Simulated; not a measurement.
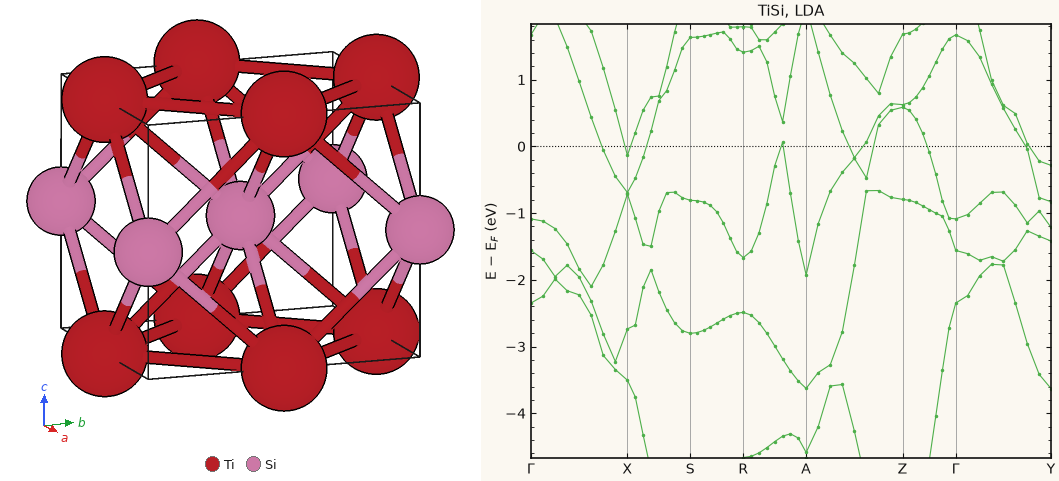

Band structure, beside the structure. Energies are counted from the Fermi level. The path runs straight from each named point to the next.

Input of the run:

```yaml
crystal:
  lattice:
    - [1.816178, -2.117624, 0.0]
    - [1.816178, 2.117624, 0.0]
    - [0.0, 0.0, 3.803934]
  atoms:
    - { symbol: Ti, position: [0.5, 0.5, 0.0] }
    - { symbol: Si, position: [0.0, 0.0, 0.5] }
kpoints:
  mp_grid: { grid: [10, 10, 7] }
  band_path:
    path:
      - [0.0, 0.0, 0.0]
      - [0.4338904303, 0.4338904303, 0.0]
      - [0.0, 0.5, 0.0]
      - [0.0, 0.5, 0.5]
      - [0.4338904303, 0.4338904303, 0.5]
      - [0.0, 0.0, 0.5]
      - [0.0, 0.0, 0.0]
      - [-0.5, 0.5, 0.0]
    npoints: 8
scf:
  occupations: { method: fermi_dirac, width: 0.05 }
hamiltonian:
  xc: lda
  pseudopotentials: { kind: all_electron, lapw: { basis_error: 0.001 } }
output:
  forces: true
  stress: true
  eigenvalues: true
```

System: TiSi, space group Cmmm (No. 65), 2 atoms in the primitive cell.

Method: LDA, all-electron LAPW, no spin polarisation, no spin-orbit coupling, 10×10×7 k mesh, Fermi-Dirac smearing of 0.05 eV.

Does this material conduct, going by its bands?

Answer. A metal: bands cross the Fermi level along this path.

Which levels at Γ lie nearest to the Fermi level?

Answer. At Γ the nearest levels lie 1.09 eV below and 1.67 eV above the Fermi level.

The cell is at −8 GPa in this functional. The cell comes from a database of computed structures, and whether it is the stable form of this composition wasn't checked. Bands are joined in order of energy, so crossings between the computed points show as kinks or gaps. In reduced coordinates of the cell that was run, X is (0.434, 0.434, 0), S is (0, 0.5, 0), R is (0, 0.5, 0.5), A is (0.434, 0.434, 0.5), Z is (0, 0, 0.5) and Y is (−0.5, 0.5, 0).

A run of the LDA band structure behind this (2 atoms in its input) took 12 s of wall time on one thread of Intel Xeon Platinum 8488C (Sapphire Rapids), with a peak memory of 0.43 GiB. The command was `dft run input.yaml --threads 1 --pin off --max-ram 3072MiB --backend cpu --events-out ev --progress --plain --runs-dir out`. The host was shared, and the program was a development build.
